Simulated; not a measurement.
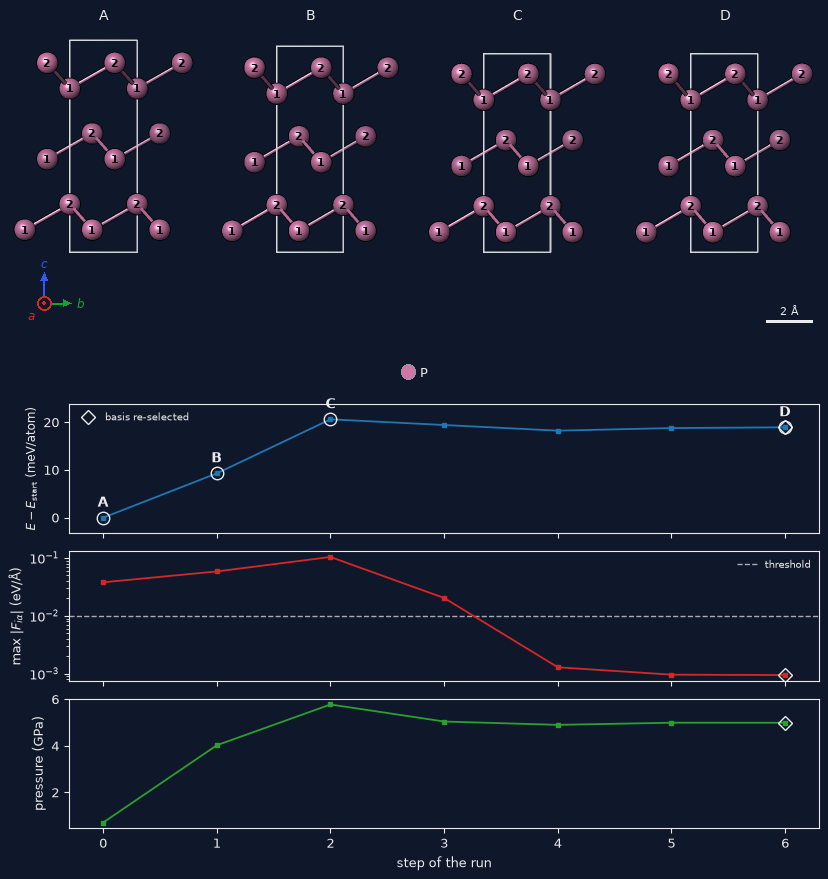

Frames of a relaxation of crystalline P (set up in R-3m), marked on the history of the run. The picture is a ball-and-stick view of the conventional cell (3 times the calculation's cell), seen along the a axis. Lengths and directions refer to the drawn axes.

The run lets cell and atoms move.

These are results of Kohn-Sham DFT of a periodic cell, r2SCAN, built-in PAW, not measurements.

Input
```yaml
crystal:
  lattice:
    - [1.725725178, 0.9963478961, 3.1296800121]
    - [-1.725725178, 0.9963478961, 3.1296800121]
    - [0.0, -1.9926957921, 3.1296800121]
  atoms:
    - { symbol: P, position: [0.77291975, 0.77291975, 0.77291975] }
    - { symbol: P, position: [0.22708025, 0.22708025, 0.22708025] }
hamiltonian:
  xc: r2scan
  pseudopotentials: { kind: paw }
kpoints:
  mp_grid: { grid: [9, 9, 9] }
scf:
  occupations: { method: fermi_dirac, width: 0.05 }
output:
  forces: true
  stress: true
  eigenvalues: true
relax:
  f_tol: 0.01
  max_steps: 40
  cell: { stress_tol: 0.05, p_target: 5.0 }
```

Command:
```bash
dft run input.yaml --threads 2 --pin off --max-ram 5632MiB --backend cpu --events-out ev --progress --plain --runs-dir out
```

Describe the path.

Answer. Over 5 accepted moves (6 points after the start) the energy rises by 19.0 meV per atom. With the target pressure of 5 GPa, the enthalpy E + pV changes by −22.1 meV per atom. Largest force component: 0.038 eV/Å at the start, 0.00095 eV/Å at the end. Pressure: 0.71 GPa at the start and 4.99 GPa at the end. The SCF was repeated once at an unchanged geometry on a basis and grid sized afresh for the cell, which shifted the energy by 0.2 meV per atom at most. The largest moves relative to the cell, 0.046 Å, are those of P1 and P2. P2 goes along +c. The drawn cell changes as follows: a = b 3.451 → 3.418 Å (−1.0 %), c 9.389 → 8.791 Å (−6.4 %); the volume changes by −8.2 %. Among the contacts that change: P1–P2 2.293 → 2.287 Å. The space group stays R-3m (No. 166). Energy changes below include the shifts from bases selected anew. From step 0 to 1: P atoms move most (0.02 Å), volume −5.0 %, energy +9.3 meV per atom. From step 1 to 2: P atoms move most (0.02 Å), volume −3.6 %, energy +11.3 meV per atom. From step 2 to 6: volume +0.3 %, energy −1.7 meV per atom.

```json
{"step": "0", "E − E(0), meV/atom": "0.00", "largest force component, eV/Å": "0.0380", "pressure, GPa": "0.71", "volume, Å³/atom": "16.144", "note": ""}
{"step": "1", "E − E(0), meV/atom": "9.30", "largest force component, eV/Å": "0.0585", "pressure, GPa": "4.03", "volume, Å³/atom": "15.329", "note": ""}
{"step": "2", "E − E(0), meV/atom": "20.63", "largest force component, eV/Å": "0.1040", "pressure, GPa": "5.78", "volume, Å³/atom": "14.782", "note": ""}
{"step": "3", "E − E(0), meV/atom": "19.43", "largest force component, eV/Å": "0.0204", "pressure, GPa": "5.05", "volume, Å³/atom": "14.808", "note": ""}
{"step": "4", "E − E(0), meV/atom": "18.25", "largest force component, eV/Å": "0.0013", "pressure, GPa": "4.90", "volume, Å³/atom": "14.845", "note": ""}
{"step": "5", "E − E(0), meV/atom": "18.79", "largest force component, eV/Å": "0.0010", "pressure, GPa": "5.00", "volume, Å³/atom": "14.828", "note": ""}
{"step": "6", "E − E(0), meV/atom": "18.96", "largest force component, eV/Å": "0.0009", "pressure, GPa": "4.99", "volume, Å³/atom": "14.828", "note": "same geometry, new basis"}
```

Cost: the r2SCAN cell relaxation behind this (2 atoms in its input) took 4.8 s of wall time on 2 threads of AMD EPYC 9R45 (Zen 5), with a peak memory of 0.52 GiB. The host was shared, so the time is rough. The program was a development build.
